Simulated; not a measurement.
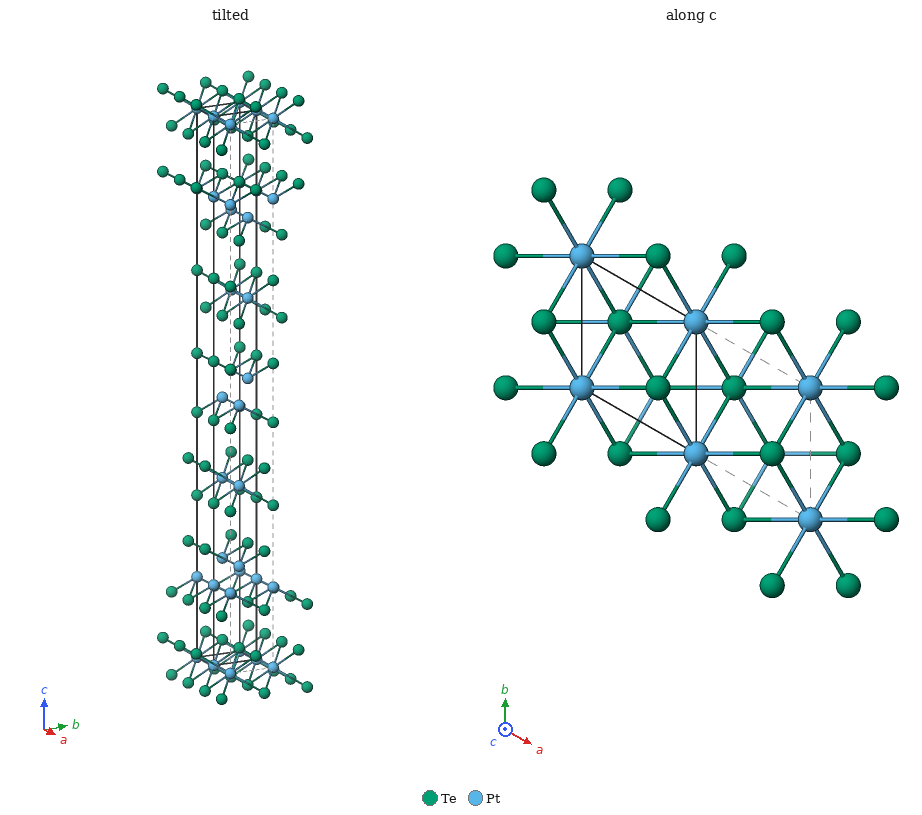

Ball-and-stick representation of a periodic structure, projected slightly off an axis and along the c axis. Solid lines give the conventional unit cell, repeated here 2×1×1 times. Some atoms of the next cells are drawn as well.

Its composition is Te₄Pt₃. Space group R-3m (No. 166), lattice rhombohedral (trigonal R). In the cell are 12 Te, 9 Pt, which makes 3 formula units. Te is coordinated by three Pt in a trigonal pyramidal arrangement. Pt takes two kinds of site: 3a with six Te in a distorted octahedral arrangement; 6c with three Te in a trigonal pyramidal arrangement. Some metal-metal contacts may not be counted. The contacts within bonding distance build TePt and Te2Pt layers parallel to (001).

It derives from a structure as deposited in the Crystallography Open Database. Earlier steps of the study may have refined or changed the cell and positions. It was the input of a calculation with the program.

The r2SCAN single point behind this (7 atoms in its input) took 36 s of wall time on 2 threads of AMD EPYC 7R13 (Zen 3), with a peak memory of 1.4 GiB. The host was shared, and the program was a development build.
